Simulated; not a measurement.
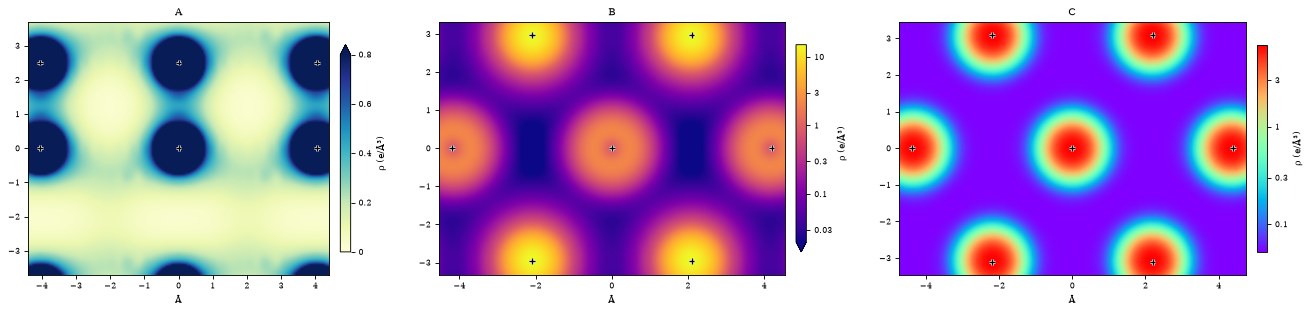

The valence electron density of 3 systems, each on a plane through atoms (crosses mark nuclei in the plane).

Computed with DFT PBE, scalar-relativistic, plane waves, PAW.

System 1: RbAu, the (11̄0) plane of the conventional cell. Space group Pm-3m.

System 2: Ca, the (101) plane of the conventional cell. Space group Im-3m.

```
CELL_PARAMETERS angstrom
4.38637 0.00000 0.00000
0.00000 4.38637 0.00000
0.00000 0.00000 4.38637
ATOMIC_POSITIONS crystal
Ca 0.00000 0.00000 0.00000
Ca 0.50000 0.50000 0.50000
```

System 3: Ge, the (100) plane of the conventional cell. Space group P6₃/mmc; a cell that goes back to a database of computed crystals (as listed there, or changed since), not necessarily the ambient phase.

```xyz
4
Lattice="4.0582 0.0000 0.0000 -2.0291 3.5145 0.0000 0.0000 0.0000 6.6925" Properties=species:S:1:pos:R:3 pbc="T T T"
Ge    2.0291    1.1715    0.4202
Ge    0.0000    2.3430    3.7665
Ge    2.0291    1.1715    2.9260
Ge    0.0000    2.3430    6.2723
```

Q: Match each panel to its system.

A: Panel A is system 3, Ge: the plane holds Ge. Ge–Ge (2.51 Å): ρ at the midpoint is about 0.45 e/Å³. Panel B is system 1, RbAu: the plane holds Rb and Au. Rb–Au (3.63 Å): ρ is about 0.06 e/Å³ halfway. Panel C is system 2, Ca: the plane holds Ca. Ca–Ca (3.80 Å): the density is about 0.05 e/Å³ at the midpoint.

Timing: 3 timed runs behind this (PBE cell relaxation) took 6 to 24 s of wall time each, on one thread of various AMD EPYC, Arm Neoverse and Intel Xeon processors. Launch command: `dft run input.yaml --threads 1 --pin off --max-ram 2560MiB --backend cpu --events-out ev --progress --plain --runs-dir out`. The hosts were shared with other jobs. The program was a development build.
